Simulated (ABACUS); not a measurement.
Electronic-structure run of Nb (part 2 of 2)

Nb (Im-3m, 1 atom in the cell); Kohn-Sham DFT of a periodic cell, TM, SG15 ONCV 1.2 PBE, no spin polarisation (ABACUS 3.10.1); cutoff 1292.54 eV, 7×7×7 k-mesh, fermi-dirac of 0.05 eV. The structure derives from an entry of the Crystallography Open Database.

Geometry of the input (Å; fractional positions):
```
-1.6640  1.6640  1.6640
1.6640  -1.6640  1.6640
1.6640  1.6640  -1.6640
Nb 0.0000  0.0000  0.0000
```

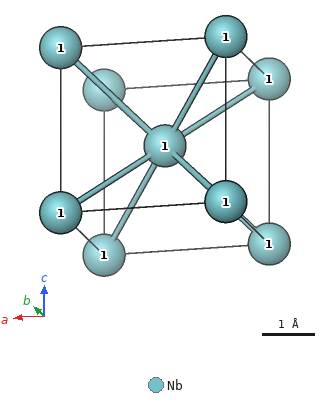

Figure 1. The structure (ball-and-stick view of the cell 2 times as large as that of the calculation, set on its symmetry axes, seen at an oblique angle; atoms are numbered from 1 in the order of the input).

What the program printed, continued
```
----------------------------------------------------------
 E_KohnSham     -114.0015802620      -1551.0710725679
 E_Harris       -113.7888316024      -1548.1764785546
 E_Fermi        1.2843284872         17.4741855301
----------------------------------------------------------

 PW ALGORITHM --------------- ION=   1  ELEC=   3--------------------------------

 Density error is 0.000329600850446
                          Error Threshold = 1.48610006088e-05
----------------------------------------------------------
     Energy           Rydberg                 eV
----------------------------------------------------------
 E_KohnSham     -114.0046995983      -1551.1135133152
 E_Harris       -114.0525796994      -1551.7649555105
 E_Fermi        1.2853091366         17.4875279487
----------------------------------------------------------

 PW ALGORITHM --------------- ION=   1  ELEC=   4--------------------------------

 Density error is 4.88333967072e-06
                          Error Threshold = 2.53539115728e-06
----------------------------------------------------------
     Energy           Rydberg                 eV
----------------------------------------------------------
 E_KohnSham     -114.0052121027      -1551.1204862955
 E_Harris       -113.9951620530      -1550.9837483545
 E_Fermi        1.2830027837         17.4561484083
----------------------------------------------------------

 PW ALGORITHM --------------- ION=   1  ELEC=   5--------------------------------

 Density error is 2.76848816708e-08
                          Error Threshold = 3.75641513132e-08
----------------------------------------------------------
     Energy           Rydberg                 eV
----------------------------------------------------------
 E_KohnSham     -114.0052219748      -1551.1206206124
 E_Harris       -114.0047715986      -1551.1144929300
 E_Fermi        1.2831120288         17.4576347647
----------------------------------------------------------

 PW ALGORITHM --------------- ION=   1  ELEC=   6--------------------------------

 Density error is 4.61834820885e-09
                          Error Threshold = 2.12960628237e-10
----------------------------------------------------------
     Energy           Rydberg                 eV
----------------------------------------------------------
 E_KohnSham     -114.0052221294      -1551.1206227154
 E_KS(sigma->0) -114.0044401220      -1551.1099829591
 E_Harris       -114.0050660321      -1551.1184989027
 E_band         -5.3980562399        -73.4443229878
 E_one_elec     -17.7018979596       -240.8466776654
 E_Hartree      15.0837244796        205.2245999843
 E_xc           -13.5880448900       -184.8748351838
 E_Ewald        -97.7974397446       -1330.6024303378
 E_entropy(-TS) -0.0015640148        -0.0212795126
 E_descf        0.0000000000         0.0000000000
 E_exx          0.0000000000         0.0000000000
 E_Fermi        1.2831074678         17.4575727082
----------------------------------------------------------

 charge density convergence is achieved
 final etot is -1551.1206227 eV
 EFERMI = 17.457572708 eV

 STATE ENERGY(eV) AND OCCUPATIONS    NSPIN == 1
 1/5 kpoint (Cartesian) = 0.0000 0.0000 0.0000 (1961 pws)
       1       -37.3433     0.00583090
       2       -12.5300     0.00583090
       3       -12.5300     0.00583090
       4       -12.5300     0.00583090
       5        11.6880     0.00583090
       6        17.9937    1.28509e-07
       7        17.9937    1.28509e-07
       8        17.9937    1.28509e-07
       9        20.8712    1.30397e-32
      10        20.8712    1.30397e-32
      11        31.6169        0.00000
      12        31.6169        0.00000
      13        31.6169        0.00000
      14        41.8781        0.00000
      15        41.8781        0.00000
      16        45.2424        0.00000
      17        45.2424        0.00000

 2/5 kpoint (Cartesian) = 0.042927 -0.042927 0.0000 (1948 pws)
       1       -37.3034      0.0699708
       2       -12.7729      0.0699708
       3       -12.6050      0.0699708
       4       -12.5318      0.0699708
       5        12.4467      0.0699708
       6        17.5322      0.0128338
       7        17.8044    6.79821e-05
       8        18.7637    3.16305e-13
       9        20.3566    4.62045e-27
      10        20.8898    1.07835e-31
      11        32.1095        0.00000
      12        32.9811        0.00000
      13        33.0443        0.00000
      14        38.6591        0.00000
      15        40.2690        0.00000
      16        43.7879        0.00000
      17        44.9441        0.00000

 3/5 kpoint (Cartesian) = 0.085854 -0.085854 0.0000 (1940 pws)
       1       -37.2128      0.0699708
       2       -13.2943      0.0699708
       3       -12.7696      0.0699708
       4       -12.5360      0.0699708
       5        13.8559      0.0699708
       6        16.6633      0.0699708
       7        17.5235      0.0147604
       8        20.4764    4.20294e-28
       9        20.8615    1.90089e-31
      10        21.1017    1.55618e-33
      11        31.1960        0.00000
      12        32.5974        0.00000
      13        36.4287        0.00000
      14        38.7552        0.00000
      15        38.9902        0.00000
      16        40.4795        0.00000
      17        42.1603        0.00000

 4/5 kpoint (Cartesian) = 0.12878 -0.12878 0.0000 (1940 pws)
       1       -37.1390      0.0699708
       2       -13.6912      0.0699708
       3       -12.8981      0.0699708
       4       -12.5395      0.0699708
       5        13.9986      0.0699708
       6        16.0795      0.0699708
       7        19.0520    9.91302e-16
       8        20.9037    8.16274e-32
       9        21.4946    6.01892e-37
      10        23.3235    7.83314e-53
      11        29.2781        0.00000
      12        29.9014        0.00000
      13        34.6956        0.00000
      14        38.9127        0.00000
      15        40.4569        0.00000
      16        42.5036        0.00000
      17        43.1427        0.00000

 5/5 kpoint (Cartesian) = 0.042927 0.042927 -0.085854 (1953 pws)
       1       -37.2382       0.139942
       2       -13.1283       0.139942
       3       -12.6986       0.139942
       4       -12.5876       0.139942
       5        13.6710       0.139942
       6        17.0541       0.139898
       7        17.0925       0.139847
       8        19.9798    1.72926e-23
       9        20.3973    4.09347e-27
      10        21.2782    9.12701e-35
      11        32.6987        0.00000
      12        32.9192        0.00000
      13        34.3674        0.00000
      14        38.0875        0.00000
      15        38.7912        0.00000
      16        42.2122        0.00000
      17        45.0885        0.00000

------------------------------------------------------------------------------------------
 TOTAL-FORCE (eV/Angstrom)
------------------------------------------------------------------------------------------
                       Nb1         0.0000000000         0.0000000000         0.0000000000
------------------------------------------------------------------------------------------

----------------------------------------------------------------
 TOTAL-STRESS (KBAR)
----------------------------------------------------------------
       -31.2133387345        -0.0000000000        -0.0000000000
        -0.0000000000       -31.2133387345         0.0000000000
         0.0000000000         0.0000000000       -31.2133387345
----------------------------------------------------------------
 TOTAL-PRESSURE: -31.213339 KBAR

 --------------------------------------------
 !FINAL_ETOT_IS -1551.1206227153948021 eV
 --------------------------------------------
```

Standard output
```
ABACUS v3.10.1

               Atomic-orbital Based Ab-initio Computation at UStc

 dft_functional readin is: MGGA_X_TM+MGGA_C_TM
 dft_functional in pseudopot file is: PBE
 Please make sure this is what you need

%%%%%%%%%%%%%%%%%%%%%%%%%%%%%%%%%%%%%%%%%%%%%%%%%%%%%%%%%%%%%%%%%%%%%%%%%%%%%%%%%%%%%%%%%%%%%%%%%%%%%%%%%
 Warning: the number of valence electrons in pseudopotential > 5 for Nb: [Kr] 4d4 5s1
 Pseudopotentials with additional electrons can yield (more) accurate outcomes, but may be less efficient.
 If you're confident that your chosen pseudopotential is appropriate, you can safely ignore this warning.
%%%%%%%%%%%%%%%%%%%%%%%%%%%%%%%%%%%%%%%%%%%%%%%%%%%%%%%%%%%%%%%%%%%%%%%%%%%%%%%%%%%%%%%%%%%%%%%%%%%%%%%%%

 UNIFORM GRID DIM        : 36 * 36 * 36
 UNIFORM GRID DIM(BIG)   : 36 * 36 * 36
func,idMGGA_X_TM 540
func,idMGGA_C_TM 251
 ---------------------------------------------------------
 Self-consistent calculations for electrons
 ---------------------------------------------------------
 SPIN    KPOINTS         PROCESSORS  THREADS
 1       20              4           4
 ---------------------------------------------------------
 Use plane wave basis
 ---------------------------------------------------------
 ELEMENT NATOM       XC
 Nb      1
 ---------------------------------------------------------
 Initial plane wave basis and FFT box
 ---------------------------------------------------------
 -------------------------------------------
 SELF-CONSISTENT :
 -------------------------------------------
 START CHARGE      : atomic
 ITER       ETOT/eV          EDIFF/eV         DRHO         DKIN
 DA1     -1.55058216e+03   0.00000000e+00   6.1200e-02   4.2946e-01
 DA2     -1.55107107e+03  -4.88911393e-01   1.9319e-03   1.6017e-01
 DA3     -1.55111351e+03  -4.24407473e-02   3.2960e-04   6.5383e-02
 DA4     -1.55112049e+03  -6.97298027e-03   4.8833e-06   2.4954e-03
 DA5     -1.55112062e+03  -1.34316959e-04   2.7685e-08   1.3347e-03
 DA6     -1.55112062e+03  -2.10296105e-06   4.6183e-09   1.3253e-03
----------------------------------------------------------------
 TOTAL-STRESS (KBAR)
----------------------------------------------------------------
       -31.2133387345        -0.0000000000        -0.0000000000
        -0.0000000000       -31.2133387345         0.0000000000
         0.0000000000         0.0000000000       -31.2133387345
----------------------------------------------------------------
 TOTAL-PRESSURE: -31.213339 KBAR
```

Key numbers

```tsv
quantity	value
outcome	converged
space group (tolerance 0.01 Å)	Im-3m (229)
electrons treated	13
free energy	−1551.1206 eV
Fermi energy of the self-consistent step	17.458 eV
gap on the k-point mesh	none (metallic)
pressure	−3.12 GPa
largest force (length of the vector)	under 0.001 eV/Å
```

Hardware used: 4 MPI ranks of Intel Xeon Platinum 8259CL (Skylake/Cascade Lake). The host was shared with other jobs.
